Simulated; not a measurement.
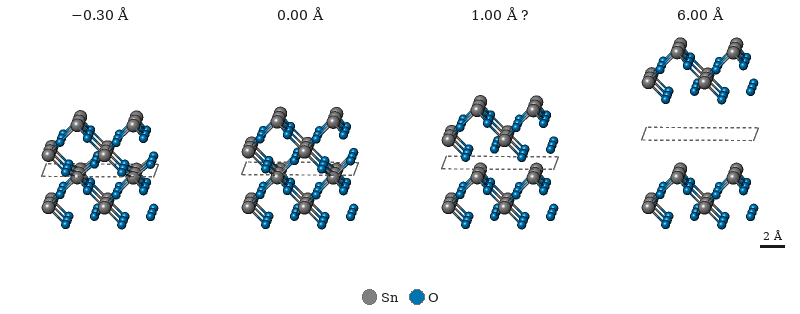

A scan of a crystal of SnO2 (P4_2/mnm): the crystal is pulled apart rigidly along the normal of the (1 0 0) plane of the conventional cell, at a cut between a plane of Sn below and one of O above, 0.93 Å apart. One cut stands in each cell, which starts 9.7 Å high; nothing is relaxed, and the dashed outline marks the cut. A ball-and-stick model of the layers on both sides of the cut, seen from the side, nearly along the cut plane.

Method: DFT PBE, scalar-relativistic, plane waves, PAW. Set-up: plane-wave cutoff 420 eV; k-point mesh 6 × 8 × 3; occupations gaussian; smearing width 0.05 eV; no spin polarisation. Energies (free energies at the smearing named) are counted from the relaxed crystal.

| opening (Å) | ΔE per area (J/m²) |
| --- | --- |
| −0.30 | 0.82 |
| −0.15 | 0.19 |
| 0.00 | 0.00 |
| 0.25 | 0.44 |
| 0.50 | 1.47 |
| 0.75 | 2.73 |
| 1.00 | ? |
| 1.50 | 5.39 |
| 2.00 | 5.98 |
| 3.00 | 6.34 |
| 4.50 | 6.49 |
| 6.00 | 6.55 |

Fill in the missing row.

Answer. A straight line between the two neighbours gives 3.62 J/m². A cubic through the four nearest rows (0.50, 0.75, 1.50, 2.00) gives, with Lagrange weights, (−0.3333)(1.47) + (1.0667)(2.73) + (0.3333)(5.39) + (−0.0667)(5.98) = 3.82 J/m². The calculation gives 3.89 J/m², so the cubic is 0.07 J/m² too low and the straight line 0.27 J/m² too low, as the curve bends downwards here.

The whole profile:

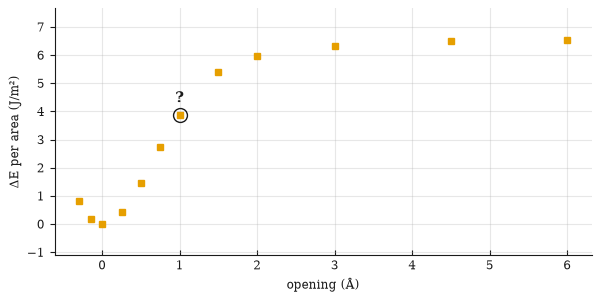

Cost: 12 of the runs behind this (PBE single point; inputs of 12 atoms) took 4.8 to 27 s of wall time each (median 9 s), on 2 threads of AMD EPYC 9R45 (Zen 5). Launch command: `dft run input.yaml --threads 2 --pin off --max-ram 5120MiB --backend cpu --events-out ev --progress --plain --runs-dir out`. The hosts were shared, so the times are rough. The program was a development build.
